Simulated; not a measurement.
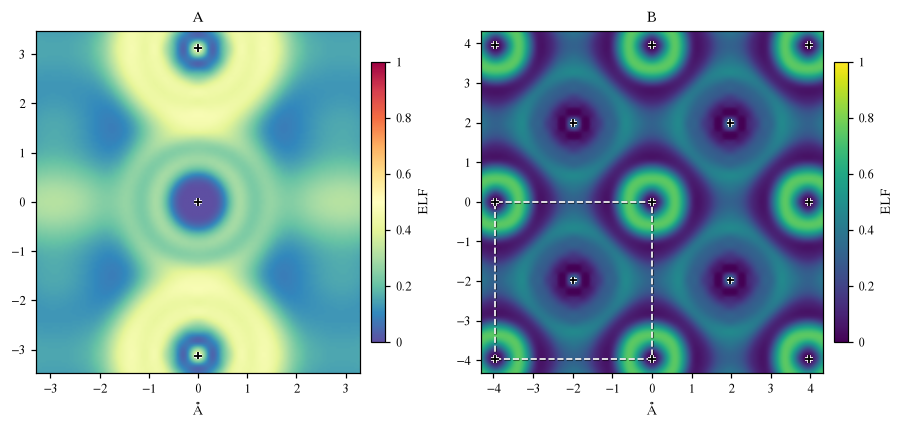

The ELF of 2 systems, each on a plane through atoms (crosses mark nuclei in the plane).

Level of theory: DFT r2SCAN, scalar-relativistic, plane waves, PAW.

System 1: In2Bi, the (100) plane of the conventional cell. Space group P6₃/mmc; changed on purpose from its base cell (biaxial strain in the a-b plane, c and atoms relaxed: +4.5 %).

```xyz
6
Lattice="5.8951 0.0000 0.0000 -2.9476 5.1053 0.0000 0.0000 0.0000 6.2459" Properties=species:S:1:pos:R:3 pbc="T T T"
In    0.0000    0.0000    0.0000
In    0.0000    0.0000    3.1229
In    0.0000    3.4036    4.6844
In    2.9476    1.7018    1.5615
Bi    0.0000    3.4036    1.5615
Bi    2.9476    1.7018    4.6844
```

System 2: ScGa3, the (010) plane of the conventional cell. Space group Pm-3m; computed pressure about 8 GPa in this cell.

Question: Which map belongs to which system?

Answer: Panel A is system 1, In2Bi: the plane holds In and Bi. In–Bi (3.12 Å): the ELF is about 0.45 at the midpoint. Panel B is system 2, ScGa3: the plane holds Sc and Ga. Sc–Ga (2.80 Å): the ELF is about 0.25 at the midpoint: no shared electron pair shows on this line.

Of two timed runs behind this (inputs of 4 to 6 atoms), the shorter took 41 s of wall time and the longer 2 min, on one thread of Arm Neoverse V2. For example: r2SCAN cell relaxation, 2 min. The hosts were shared, so the times are rough. The program was a development build.
